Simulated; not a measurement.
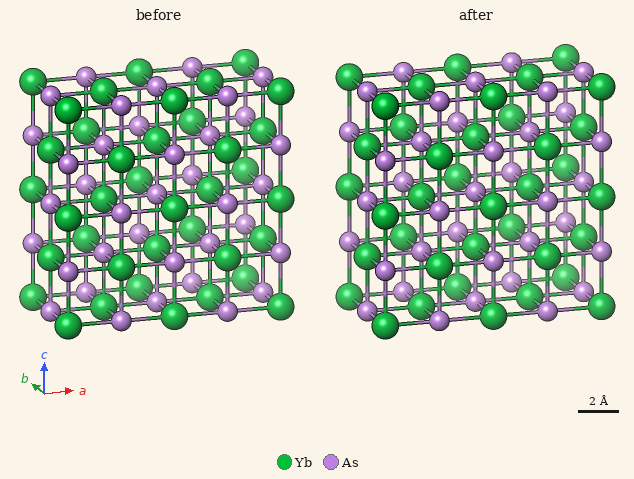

The structure of crystalline YbAs (set up in Fm-3m) before (left) and after (right) a relaxation, at one scale.

The picture is a ball-and-stick view of the conventional cell (4 times the calculation's cell), repeated 2 × 1 × 2 with one cell outlined, seen slightly off an axis. Lengths and directions refer to the drawn axes.

The calculation used an electronic-structure code, DFT PBE, scalar-relativistic, plane waves, PAW. Set-up: plane-wave cutoff 420 eV; k-point mesh 16 × 16 × 16; occupations gaussian; smearing width 0.1 eV; no spin polarisation; cell and atoms relaxed; force threshold 0.01 eV/Å; at most 80 steps.

Summarise the run.

Answer. Over 3 accepted moves (4 points after the start) the energy falls by 14.5 meV per atom. All forces vanish by symmetry, so only the cell relaxes. Pressure: 3.65 GPa at the start and 0.02 GPa at the end. At 1 point the geometry stayed and the basis and grid were re-selected for the new cell (energy shift of 0.2 meV per atom at most each time). No atom moves by more than 0.005 Å relative to the cell. The volume changes by +5.8 %, with a = b = c 5.698 → 5.805 Å (+1.9 %). Among the contacts that change: As–Yb 2.849 → 2.903 Å. The space group stays Fm-3m (No. 225). The run took 28 s on 1 thread of Intel(R) Xeon(R) 6975P-C (Granite Rapids), on a shared host, peak memory 0.53 GiB.

Limits of the set-up: 4f states are treated without a Hubbard U.
